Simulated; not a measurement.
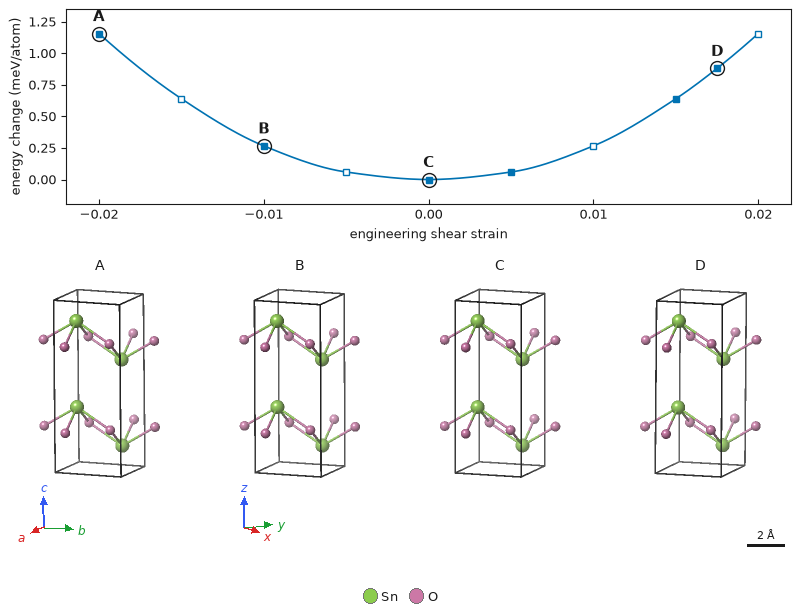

A scan of crystalline SnO (P4/nmm): the cell is strained in shear in the yz plane, with the atoms kept at their fractional coordinates. x, y and z are the Cartesian axes of the input. The lettered frames are marked on the plot. Hollow markers are points alike by symmetry, not computed again. Style: ball-and-stick. Shown: the cell of the calculation, slightly off an axis.

Theory: DFT PBEsol, scalar-relativistic, plane waves, PAW. Set-up: plane-wave cutoff 420 eV; k-point mesh 10 × 10 × 4; occupations gaussian; smearing width 0.15 eV; no spin polarisation. Energies (free energies at the smearing named) are counted from the relaxed crystal.

**Describe the profile.**

Of the computed points the lowest is at the strain 0.00, 0.00 meV/atom. The end points stand at 1.16 meV/atom (−0.02) and 1.16 meV/atom (0.02). The curvature at zero strain, (1/V) d²E/dε², is about 50 GPa; it is C₄₄ with clamped ions. The distortion takes the space group from P4/nmm to C2/m. At the strain −0.02 the cell of the drawing goes α 90.0° → 90.8°, β 90.0° → 89.2°.

Limits of the set-up: without a dispersion correction the spacing of layers or molecules that only dispersion holds together is unreliable.

Run times: 6 of the runs behind this (PBEsol single point; inputs of 8 atoms) took 41 to 69 s of wall time each (median 60 s), on 2 threads of Intel Xeon at 2.5 GHz (Skylake/Cascade Lake). Launch command: `dft run input.yaml --threads 2 --pin off --max-ram 5120MiB --backend cpu --events-out ev --progress --plain --runs-dir out`. The hosts were shared with other jobs. The program was a development build.
